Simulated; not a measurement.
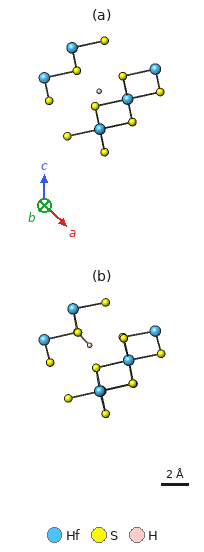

The structure of a defect cell of composition Hf$_{4}$HS$_{8}$ before (top) and after (bottom) a relaxation, at one scale.

A ball-and-stick model of the atoms within 5.0 Å of the atom that moves most (axes of the larger cell on standard axes (2 times the calculation's cell)), seen along the b axis.

Case: H interstitial, charge +0, atoms relaxed.

The calculation used DFT PBE+D3(BJ), scalar-relativistic, plane waves, PAW.

The input:
```yaml
crystal:
  lattice:
    - [3.6058628401, 0.0, 5.7703877075]
    - [3.6058628401, 0.0, -5.7703877075]
    - [-3.6058628401, 6.2455376441, 0.0]
  atoms:
    - { symbol: Hf, position: [0.0, 1.0, 0.5] }
    - { symbol: Hf, position: [0.0, 1.0, 0.0] }
    - { symbol: Hf, position: [0.5, 0.5, 0.5] }
    - { symbol: Hf, position: [0.5, 0.5, 0.0] }
    - { symbol: S, position: [0.7071363256, 0.959530341, 0.1666666667] }
    - { symbol: S, position: [0.7071363256, 0.959530341, 0.6666666667] }
    - { symbol: S, position: [0.2071363256, 0.459530341, 0.1666666667] }
    - { symbol: S, position: [0.2071363256, 0.459530341, 0.6666666667] }
    - { symbol: S, position: [0.2928636744, 0.040469659, 0.3333333333] }
    - { symbol: S, position: [0.2928636744, 0.040469659, 0.8333333333] }
    - { symbol: S, position: [0.7928636744, 0.540469659, 0.3333333333] }
    - { symbol: S, position: [0.7928636744, 0.540469659, 0.8333333333] }
    - { symbol: H, position: [0.4907061473, 0.8377921928, 0.333018455], spin: 1.0 }
basis:
  ecutwfc: 420
  xc_grid: 2
kpoints:
  mp_grid: { grid: [3, 3, 3], shift: [0.0, 0.0, 0.0] }
hamiltonian:
  xc: pbe
  dispersion: d3bj
scf:
  occupations: { method: gaussian, width: 0.02 }
output:
  forces: true
  stress: false
  eigenvalues: true
  populations: true
  write_density: true
  write_potential: true
  elf: true
  volumetric_format: npy
magnetization:
  spin_polarized: true
relax:
  adjacent_minimum: "off"
  f_tol: 0.02
  max_steps: 60
```

Command:
```bash
dft run input.yaml --threads 4 --pin off --max-ram 10240MiB --backend cpu --events-out ev --progress --plain --runs-dir out
```

Question: Describe what moved and what it gained.

Answer: The atom that moves furthest is H13 (0.91 Å roughly along −a). By element the largest moves are H 0.91 Å, S 0.11 Å, Hf 0.11 Å. The cell stays as it was. Among the contacts that change: S9–H13 2.311 → 1.367 Å, Hf1–Hf3 3.606 → 3.474 Å, Hf1–Hf2 3.606 → 3.480 Å, Hf1–S9 2.541 → 2.598 Å. New near contacts form, among them: S9–H13 (2.31 → 1.37 Å). Among the angles between lasting bonds that change: Hf1–S8–Hf3 90.4° → 94.9°, Hf1–S5–Hf2 90.4° → 94.2°, S6–Hf3–S9 180.0° → 176.3°. After 8 geometry steps the energy has fallen by 1.400 eV per cell of the calculation. Largest force component: 0.73 eV/Å at the start, 0.0068 eV/Å at the end.

Limits of the set-up: the periodic images lie only 6.8 Å apart, so the values are limited by the cell's size.

Timing: the PBE+D3(BJ) relaxation behind this (13 atoms in its input) took 4.7 min on 4 threads of AMD EPYC 7B13 (Zen 3), with a peak memory of 1.2 GiB. The host was shared, so the time is rough. The program was a development build.
